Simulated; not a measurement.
Run report: CsGdHgSe₃, molecular dynamics (part 1 of 5)

The run: molecular dynamics of CsGdHgSe₃ (disordered cell, 18 atoms in the cell). Method and program: DFT PBE, scalar-relativistic, plane waves, PAW, spin-polarised.

The structure derives from an entry of the Crystallography Open Database. It belongs to a series of runs on one base structure; here: quench, thermostat set-point from 2200 to 300 K. Figures and captions count atoms from 1; the log counts them from 0 in places.

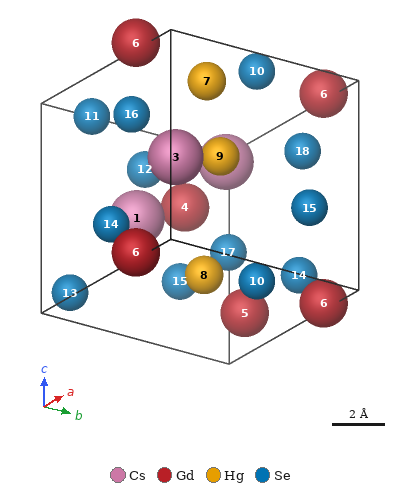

The starting structure (spheres-only view of the cell of the calculation, seen at an oblique angle; atoms are numbered from 1 in the order of the input). An atom can appear more than once, as a periodic image.

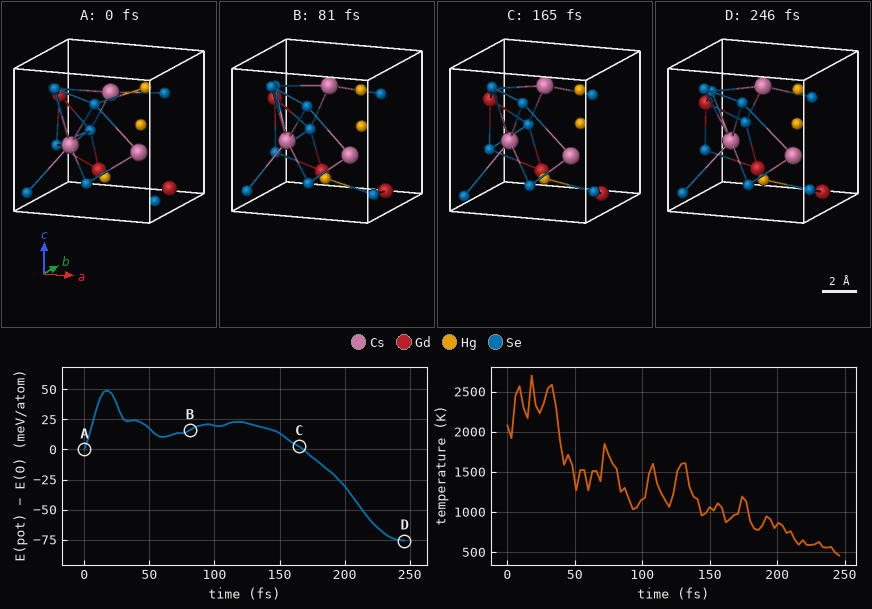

Frames of the molecular dynamics (ball-and-stick, simulation cell, seen slightly off an axis) above the curves, on which the letters mark them. The trajectory kept here has 83 frames over 246 fs. The temperature starts at 2078 K, ranges from 456 to 2701 K and averages 902 K over the second half. The potential energy ends 75.8 meV/atom below its first value. With the common drift removed, the root-mean-square displacement is 0.45 Å.

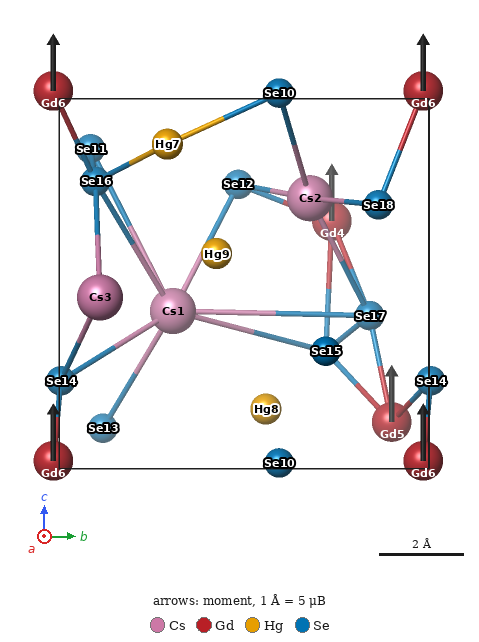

Magnetic moments of the sites as black arrows (ball-and-stick view of the cell of the calculation, along the a axis; atoms are numbered from 1 in the order of the input); small moments hardly show. The run is collinear, so the axis drawn is arbitrary. Site moments: Gd4, Gd6 (6.88 μB); Gd5 (6.83 μB). They are counted near the atoms and needn't add up to the moment of the cell.

These pictures come from the run below.

The input
```yaml
crystal:
  lattice:
    - [8.8299986578, 0.0, 0.0]
    - [0.0, 8.8299986578, 0.0]
    - [0.0, 0.0, 8.8299986578]
  atoms:
    - { symbol: Cs, position: [0.2909398377, 0.3079700091, 0.4260579425] }
    - { symbol: Cs, position: [0.4407907731, 0.6783862423, 0.73100243] }
    - { symbol: Cs, position: [0.8761695861, 0.1106744281, 0.4627558775] }
    - { symbol: Gd, position: [0.0404296094, 0.7374700157, 0.6691863939], spin: 7.58 }
    - { symbol: Gd, position: [0.2663023526, 0.8991919479, 0.1260937184], spin: 7.58 }
    - { symbol: Gd, position: [0.7522056884, 0.9846067096, 0.0211832313], spin: 7.58 }
    - { symbol: Hg, position: [0.8533054929, 0.2929113357, 0.8771893963] }
    - { symbol: Hg, position: [0.4460309294, 0.559175866, 0.1610966675] }
    - { symbol: Hg, position: [0.7651903868, 0.4255775301, 0.5814685096] }
    - { symbol: Se, position: [0.8012200629, 0.5951176732, 0.0153353945] }
    - { symbol: Se, position: [0.2668693342, 0.0850815725, 0.8648023486] }
    - { symbol: Se, position: [0.0985168774, 0.4846262427, 0.7683952855] }
    - { symbol: Se, position: [0.0493847065, 0.1185960577, 0.1093304171] }
    - { symbol: Se, position: [0.5331850391, 0.0047790961, 0.2375077188] }
    - { symbol: Se, position: [0.0252915903, 0.7211745989, 0.3174389531] }
    - { symbol: Se, position: [0.5548117455, 0.0984871557, 0.7764782682] }
    - { symbol: Se, position: [0.227151901, 0.8397094374, 0.413786048] }
    - { symbol: Se, position: [0.7656209753, 0.8633533914, 0.7131693469] }
basis:
  ecutwfc: 420
kpoints:
  mp_grid: { grid: [1, 1, 1] }
hamiltonian:
  xc: pbe
scf:
  occupations: { method: gaussian, width: 0.1 }
  lower_state_search: "off"
  convergence: { dr2_threshold: 1.0e-06 }
output:
  forces: true
  stress: true
  eigenvalues: true
  populations: true
magnetization:
  spin_polarized: true
md:
  timestep: 3.0
  n_steps: 82
  ensemble: nvt_langevin
  friction: 0.04
  temperature: 2200
  initial_velocities: maxwell_boltzmann
  seed: 448320
  temperature_schedule: [{ n_steps: 82, end_temperature: 300 }]
```

Run as:
```bash
dft run input.yaml --threads 8 --pin off --max-ram 14336MiB --backend cpu --events-out ev --progress --plain --runs-dir out
```

Output
```
Warning: md: disabling space-group detection — thermal motion breaks the input geometry's symmetry, so no spatial operation reduces the k-mesh or symmetrises the density; time reversal is kept, so that k and −k are solved as one point where they differ and the mesh holds both, and exact exchange and, on two spinor components, a DFT+U term hold to it where the run has them: on two components no moment then forms, and a state that bears one, which a typed moment (crystal.atoms[].spin; refused beside efield: under a hybrid functional) reaches, can lie lower, under hf by electronvolts; crystal.symmetry.detect: false (a key that needs symmetry detection or time reversal refuses this as the deck is read) with time_reversal: false beside it drops time reversal too
Warning: scf.convergence.dr2_threshold = 1e-6 eV is looser than this run's default, which is 1e-7 eV or tighter. The error in the forces grows as the threshold's square root, so leave the key out unless less accurate forces are enough
Warning: output.stress: scf.convergence.dr2_threshold = 1e-6 eV is looser than the 1.8e-9 eV advised for a printed stress (1e-10 eV for each atom of the cell: 18). What an SCF threshold leaves in a stress goes as its square root, and in the free energy as the threshold itself, and one threshold admits the most on a small cell: of the crystals measured, under no hybrid functional and no lock of the moments, on runs that ended without the residual-converged pass, on stresses that held no estimate of that error, the worst erred by over 100 MPa in a component at 1e-7 eV an atom and by under 5 at 1e-10. Set scf.convergence.dr2_threshold to 1.8e-9 eV or tighter. The threshold is an SCF's pass mark: one that does not reach it within its budget of iterations ends unconverged, or closes short of it on a stop that the run arms, and scf.convergence.dr2_threshold's page says what that costs each kind of run
Gd: projections on atomic orbitals take those of the free atom [Kr 4d10] 4f7 5s2 5p6 5d1 6s2, of charge +0.00 (hamiltonian.pseudopotentials.projection_atoms); the dataset's partial waves leave at most 2.5e-4 of an orbital's norm unspanned inside its sphere
Engine: dft, aarch64-unknown-linux-gnu
Pseudopotentials: kind: paw
Pseudopotential: Cs, paw, valence charge 9, recommended cutoff 420 eV (normal), Cs.paw
Pseudopotential: Gd, paw, valence charge 18, recommended cutoff 420 eV (normal), Gd.paw
Pseudopotential: Hg, paw, valence charge 20, recommended cutoff 420 eV (normal), Hg.paw
Pseudopotential: Se, paw, valence charge 16, recommended cutoff 420 eV (normal), Se.paw
Functional definition: PBE
  parameter kappa = 0.804
  parameter beta = 0.06672455060314922
  exchange = pbe_x(kappa = kappa, mu = beta*pi^2/3)
  correlation = pbe_c(beta = beta)
Crystal: 18 atoms, lattice volume = 688.465 Å³
Basis set: ecut = 420 eV, 13397 PW (Γ), exchange–correlation on 120×120×120 points (8 copies of the dense FFT grid, shifted against one another)
Bands: 185, of which v1, the nominal top of the filled ones, is band 143 counted from 1 (142 counted from 0)
Symmetry: 1 space group operations
k-points: 1
Non-local potential: Cs, projectors of the file, l = 0: 3, l = 1: 2, l = 2: 2, l = 3: 2
Non-local potential: Gd, projectors of the file, l = 0: 3, l = 1: 2, l = 2: 2, l = 3: 3
Non-local potential: Hg, projectors of the file, l = 0: 3, l = 1: 2, l = 2: 2, l = 3: 1
Non-local potential: Se, projectors of the file, l = 0: 2, l = 1: 2, l = 2: 3, l = 3: 1
PAW form: soft (Blöchl's): semilocal exchange-correlation on the pseudo side does not see the compensation charge
PAW one-centre angular grid: Cs, 194 points (default); XC on 64 Gauss nodes
PAW one-centre angular grid: Gd, 590 points (default); XC on 64 Gauss nodes
PAW one-centre angular grid: Hg, 590 points (default); XC on 64 Gauss nodes
PAW one-centre angular grid: Se, 590 points (default); XC on 64 Gauss nodes
Initial density: superposition of atomic densities (chi_scale 0.1, normalization cell, long waves kept (reshape's long-wave potential 0.08 eV rms))
Starting moments: Σ|m| = 22.74 μB on 3 of 18 sites
Initial wavefunctions: pseudopotential atomic-orbital guess
Functional: x = pbe(κ = 0.804, μ = 0.2195149727645171), c = pbe(β = 0.06672455060314922)
SCF iter   1: F=—  HF=-135777.596943 eV  |F-HF|=—  |Δ(HF+E_count)|=         —  Δρ=3.26e-1 (↑1.04e-1 ↓3.26e-1)  dr2=1.86e3  dr2_m=9.19e1  M=3.113 μB ∫|m|=4.032 μB  β_m=0.02  ethr=3.10e-3  ⟨swp⟩=7.0  Hψ=1419  notcnv=0  defer=4
Mixer restart at iter 1: flushing history
preconditioner: auto → Resta (q_TF=auto, 2.355 Å⁻¹)  ε∞=4.8  [insulator: Δε(μ)=0.184 eV  Ē_g=8.614 eV  σ=0.100 eV  W_gap=0.80  n_scr=146 (ndim 8)  ℏωp=16.8 eV  f_vac=0.145  D(μ)=7.39/eV (n_scr^D=26)  ε∞_Penn≈4.8]
spin=Collinear: Resta preconditioning applied to the charge; magnetization (m = ρ↑ − ρ↓) channel mixes plain (no charge-response kernel on spin).
SCF iter   2: F=—  HF=-135724.801297 eV  |F-HF|=—  |Δ(HF+E_count)|=    5.28e1  Δρ=3.01e-1 (↑9.60e-2 ↓3.01e-1)  dr2=1.59e3  dr2_m=7.98e1  M=3.142 μB ∫|m|=3.863 μB  β_m=0.03  ethr=3.10e-3  ⟨swp⟩=3.0  Hψ=632  notcnv=0  defer=61
Mixer restart at iter 2: flushing history
SCF iter   3: F=—  HF=-135691.223247 eV  |F-HF|=—  |Δ(HF+E_count)|=    3.36e1  Δρ=1.70e-1 (↑8.42e-2 ↓1.70e-1)  dr2=5.36e2  dr2_m=4.76e1  M=14.863 μB ∫|m|=16.332 μB  β_m=0.03  ethr=3.10e-3  ⟨swp⟩=3.5  Hψ=639  notcnv=0  defer=61
Mixer restart at iter 3: flushing history
SCF iter   4: F=—  HF=-135687.976609 eV  |F-HF|=—  |Δ(HF+E_count)|=    3.25e0  Δρ=9.82e-2 (↑7.84e-2 ↓9.82e-2)  dr2=2.20e2  dr2_m=2.49e1  M=16.659 μB ∫|m|=18.078 μB  β_m=0.01  ethr=3.10e-3  ⟨swp⟩=4.0  Hψ=634  notcnv=0  defer=52
Mixer restart at iter 4: flushing history
SCF iter   5: F=—  HF=-135686.636887 eV  |F-HF|=—  |Δ(HF+E_count)|=    1.34e0  Δρ=9.04e-2 (↑7.66e-2 ↓9.04e-2)  dr2=5.54e1  dr2_m=3.89e1  M=20.337 μB ∫|m|=21.694 μB  β_m=0.03  ethr=3.10e-3  ⟨swp⟩=3.0  Hψ=403  notcnv=0  defer=47
Mixer restart at iter 5: flushing history
SCF iter   6: F=—  HF=-135685.712653 eV  |F-HF|=—  |Δ(HF+E_count)|=   9.24e-1  Δρ=9.76e-2 (↑7.47e-2 ↓9.76e-2)  dr2=3.07e1  dr2_m=4.43e1  M=20.932 μB ∫|m|=22.725 μB  β_m=0.07  ethr=3.10e-3  ⟨swp⟩=1.5  Hψ=390  notcnv=0  defer=47
Mixer restart at iter 6: flushing history
SCF iter   7: F=—  HF=-135684.993841 eV  |F-HF|=—  |Δ(HF+E_count)|=   7.19e-1  Δρ=9.22e-2 (↑6.99e-2 ↓9.22e-2)  dr2=2.79e1  dr2_m=3.91e1  M=20.952 μB ∫|m|=22.666 μB  β_m=0.12  ethr=3.10e-3  ⟨swp⟩=1.5  Hψ=388  notcnv=0  defer=47
Mixer restart at iter 7: flushing history
SCF iter   8: F=—  HF=-135683.845580 eV  |F-HF|=—  |Δ(HF+E_count)|=    1.15e0  Δρ=8.29e-2 (↑6.25e-2 ↓8.29e-2)  dr2=2.47e1  dr2_m=3.13e1  M=20.948 μB ∫|m|=22.471 μB  β_m=0.19  ethr=3.10e-3  ⟨swp⟩=1.5  Hψ=337  notcnv=0  defer=47
Mixer restart at iter 8: flushing history
SCF iter   9: F=—  HF=-135682.084522 eV  |F-HF|=—  |Δ(HF+E_count)|=    1.76e0  Δρ=6.87e-2 (↑5.17e-2 ↓6.87e-2)  dr2=2.06e1  dr2_m=2.11e1  M=20.932 μB ∫|m|=22.168 μB  β_m=1.00  ethr=3.10e-3  ⟨swp⟩=1.5  Hψ=388  notcnv=0  defer=47
SCF iter  10: F=—  HF=-135672.143552 eV  |F-HF|=—  |Δ(HF+E_count)|=    9.94e0  Δρ=3.31e-2 (↑8.94e-3 ↓3.31e-2)  dr2=1.59e1  dr2_m=1.29e0  M=20.035 μB ∫|m|=20.802 μB  β_m=0.30  ethr=3.10e-3  ⟨swp⟩=4.5  Hψ=1014  notcnv=0  defer=49
SCF iter  11: F=—  HF=-135678.882072 eV  |F-HF|=—  |Δ(HF+E_count)|=    6.74e0  Δρ=2.43e-2 (↑7.42e-3 ↓2.43e-2)  dr2=4.65e0  dr2_m=1.22e0  M=21.000 μB ∫|m|=21.802 μB  β_m=1.00  ethr=3.10e-3  ⟨swp⟩=3.0  Hψ=605  notcnv=0  defer=51
SCF iter  12: F=—  HF=-135679.950679 eV  |F-HF|=—  |Δ(HF+E_count)|=    1.07e0  Δρ=8.35e-3 (↑7.06e-3 ↓8.35e-3)  dr2=2.19e0  dr2_m=7.77e-3  M=20.999 μB ∫|m|=21.678 μB  β_m=0.30  ethr=1.63e-3  ⟨swp⟩=2.5  Hψ=494  notcnv=0  defer=54
SCF iter  13: F=—  HF=-135681.968573 eV  |F-HF|=—  |Δ(HF+E_count)|=    2.02e0  Δρ=8.84e-3 (↑1.78e-3 ↓8.84e-3)  dr2=9.94e-1  dr2_m=9.89e-2  M=20.893 μB ∫|m|=21.312 μB  β_m=0.30  ethr=7.67e-4  ⟨swp⟩=3.0  Hψ=603  notcnv=0  defer=53
SCF iter  14: F=—  HF=-135682.839987 eV  |F-HF|=—  |Δ(HF+E_count)|=   8.71e-1  Δρ=5.66e-3 (↑1.80e-3 ↓5.66e-3)  dr2=2.91e-1  dr2_m=6.88e-2  M=20.996 μB ∫|m|=21.691 μB  β_m=1.00  ethr=3.49e-4  ⟨swp⟩=2.5  Hψ=522  notcnv=0  defer=53
SCF iter  15: F=—  HF=-135683.183144 eV  |F-HF|=—  |Δ(HF+E_count)|=   3.43e-1  Δρ=1.41e-3 (↑1.41e-3 ↓1.09e-3)  dr2=4.56e-2  dr2_m=2.40e-3  M=20.990 μB ∫|m|=21.736 μB  β_m=0.30  ethr=1.02e-4  ⟨swp⟩=2.0  Hψ=512  notcnv=0  defer=53
Mixer restart at iter 15: flushing history
spin-set hold released at iteration 15 (site moments' squared step at or under half its running peak, from the soft ceiling on): the magnetisation degrees of freedom join the quasi-Newton model from the next iteration; the mixer history was flushed
SCF iter  16: F=—  HF=-135683.449747 eV  |F-HF|=—  |Δ(HF+E_count)|=   2.67e-1  Δρ=9.39e-4 (↑9.39e-4 ↓7.57e-4)  dr2=1.37e-2  dr2_m=2.43e-3  M=20.990 μB ∫|m|=21.738 μB  β_m=0.64  ethr=1.60e-5  ⟨swp⟩=2.0  Hψ=595  notcnv=0  defer=53
SCF iter  17: F=—  HF=-135683.773032 eV  |F-HF|=—  |Δ(HF+E_count)|=   3.23e-1  Δρ=2.98e-3 (↑1.34e-3 ↓2.98e-3)  dr2=1.76e-1  dr2_m=5.20e-3  M=20.994 μB ∫|m|=21.864 μB  β_m=0.47  ethr=4.81e-6  ⟨swp⟩=3.5  Hψ=583  notcnv=0  defer=53
SCF iter  18: F=—  HF=-135683.724315 eV  |F-HF|=—  |Δ(HF+E_count)|=   4.87e-2  Δρ=3.65e-4 (↑3.27e-4 ↓3.65e-4)  dr2=2.87e-3  dr2_m=4.11e-4  M=20.993 μB ∫|m|=21.843 μB  β_m=0.60  ethr=4.81e-6  ⟨swp⟩=4.0  Hψ=605  notcnv=0  defer=53
SCF iter  19: F=—  HF=-135683.725411 eV  |F-HF|=—  |Δ(HF+E_count)|=   1.10e-3  Δρ=3.43e-4 (↑2.23e-4 ↓3.43e-4)  dr2=1.87e-3  dr2_m=2.96e-4  M=20.992 μB ∫|m|=21.863 μB  β_m=0.62  ethr=1.01e-6  ⟨swp⟩=2.0  Hψ=543  notcnv=0  defer=57
SCF iter  20: F=—  HF=-135683.725846 eV  |F-HF|=—  |Δ(HF+E_count)|=   4.35e-4  Δρ=2.25e-4 (↑2.02e-4 ↓2.25e-4)  dr2=7.90e-4  dr2_m=2.01e-4  M=20.993 μB ∫|m|=21.895 μB  β_m=0.73  ethr=6.55e-7  ⟨swp⟩=2.0  Hψ=502  notcnv=0  defer=57
SCF iter  21: F=—  HF=-135683.726516 eV  |F-HF|=—  |Δ(HF+E_count)|=   6.70e-4  Δρ=2.47e-4 (↑2.47e-4 ↓8.13e-5)  dr2=9.99e-4  dr2_m=1.49e-4  M=20.993 μB ∫|m|=21.945 μB  β_m=0.73  ethr=2.77e-7  ⟨swp⟩=2.0  Hψ=481  notcnv=0  defer=57
SCF iter  22: F=—  HF=-135683.726912 eV  |F-HF|=—  |Δ(HF+E_count)|=   3.97e-4  Δρ=1.44e-4 (↑5.84e-5 ↓1.44e-4)  dr2=2.86e-4  dr2_m=5.49e-5  M=20.995 μB ∫|m|=21.975 μB  β_m=0.64  ethr=2.77e-7  ⟨swp⟩=2.0  Hψ=479  notcnv=0  defer=57
SCF iter  23: F=—  HF=-135683.727106 eV  |F-HF|=—  |Δ(HF+E_count)|=   1.94e-4  Δρ=9.95e-5 (↑7.47e-5 ↓9.95e-5)  dr2=7.31e-5  dr2_m=3.74e-5  M=20.995 μB ∫|m|=22.010 μB  β_m=0.82  ethr=1.00e-7  ⟨swp⟩=2.0  Hψ=483  notcnv=0  defer=57
SCF iter  24: F=—  HF=-135683.727239 eV  |F-HF|=—  |Δ(HF+E_count)|=   1.33e-4  Δρ=7.70e-5 (↑4.95e-5 ↓7.70e-5)  dr2=1.11e-4  dr2_m=1.09e-5  M=20.995 μB ∫|m|=22.041 μB  β_m=0.82  ethr=2.57e-8  ⟨swp⟩=3.0  Hψ=543  notcnv=0  defer=57
SCF iter  25: F=—  HF=-135683.727247 eV  |F-HF|=—  |Δ(HF+E_count)|=   8.20e-6  Δρ=3.35e-5 (↑2.93e-5 ↓3.35e-5)  dr2=2.47e-5  dr2_m=2.50e-6  M=20.995 μB ∫|m|=22.053 μB  β_m=0.69  ethr=2.57e-8  ⟨swp⟩=2.0  Hψ=484  notcnv=0  defer=57
SCF iter  26: F=—  HF=-135683.727248 eV  |F-HF|=—  |Δ(HF+E_count)|=   9.92e-7  Δρ=2.41e-5 (↑1.84e-5 ↓2.41e-5)  dr2=1.33e-5  dr2_m=1.25e-6  M=20.995 μB ∫|m|=22.058 μB  β_m=0.72  ethr=8.68e-9  ⟨swp⟩=2.0  Hψ=529  notcnv=0  defer=57
SCF iter  27: F=—  HF=-135683.727248 eV  |F-HF|=—  |Δ(HF+E_count)|=   1.18e-7  Δρ=1.11e-5 (↑1.11e-5 ↓6.25e-6)  dr2=3.87e-6  dr2_m=2.61e-7  M=20.995 μB ∫|m|=22.062 μB  β_m=0.79  ethr=4.67e-9  ⟨swp⟩=2.0  Hψ=485  notcnv=0  defer=57
SCF iter  28: F=-135683.727250 eV  HF=-135683.727250 eV  |F-HF|=2.27e-7  |Δ(HF+E_count)|=   1.37e-6  Δρ=3.72e-6 (↑3.44e-6 ↓3.72e-6)  dr2=3.65e-7  dr2_m=4.14e-8  M=20.995 μB ∫|m|=22.064 μB  ethr=3.51e-10  ⟨swp⟩=12.5  Hψ=2026  notcnv=0
SCF 1 converged in 28 iterations: F = -135683.727250 eV  dr2 = 3.65e-7
  greatest PAW one-centre occupation: 1.000 electrons in one spin orbital (limit 2), on the Hg atom at site 6 (counted from 0), in its partial waves of l = 0
```

Cost: the PBE dynamics run behind this (18 atoms in its input) took 5.8 min of wall time on 8 threads of Arm Neoverse V2, with a peak memory of 1.2 GiB. The host was shared with other jobs. The program was a development build.
